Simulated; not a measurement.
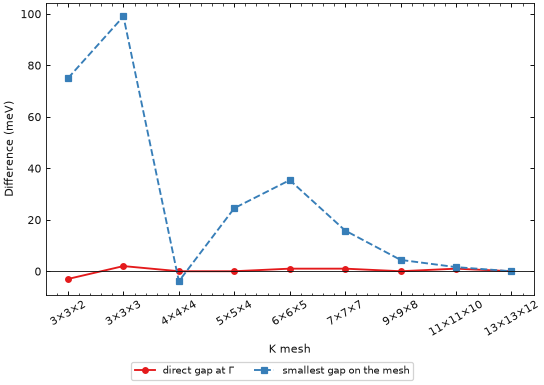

Gaps of ScF₃, space group C2, 4 atoms in the primitive cell (a = 3.87 Å, b = 3.87 Å, c = 4.07 Å, α = 104.50°, β = 104.50°, γ = 106.73°) as the k mesh is raised, all else fixed. The plot shows differences from the last run. Method: r2SCAN, JTH PAW, no spin polarisation, no spin-orbit coupling, 1500 eV cutoff, Methfessel-Paxton smearing of 0.05 eV.

Question: How well are these gaps converged with the k mesh?

Answer: The direct gap at Γ stays within 10 meV of the last run throughout. The smallest gap on the mesh also hangs on how near the points fall to the band edges: over the last three meshes it lies between 5.917 and 5.921 eV.

```
  k mesh  direct gap at Γ (eV)  smallest gap on the mesh (eV)
   3×3×2                 6.145                          5.992
   3×3×3                 6.150                          6.016
   4×4×4                 6.148                          5.913
   5×5×4                 6.148                          5.941
   6×6×5                 6.149                          5.952
   7×7×7                 6.149                          5.933
   9×9×8                 6.148                          5.921
11×11×10                 6.149                          5.918
13×13×12                 6.148                          5.917
```

The PAW data sets were made with another functional. LDA, GGA and most meta-GGA functionals understate gaps. The cell comes from a database of computed structures, and whether it is the stable form of this composition wasn't checked.

Timing: 9 timed runs behind this took 4.2 s to 1.8 min of wall time each (median 13 s), on 2 threads of Intel Xeon 6975P-C (Granite Rapids). Launch command: `dft run input.yaml --threads 2 --pin off --max-ram 5632MiB --backend cpu --events-out ev --progress --plain --runs-dir out`. The hosts were shared, and the program was a development build.
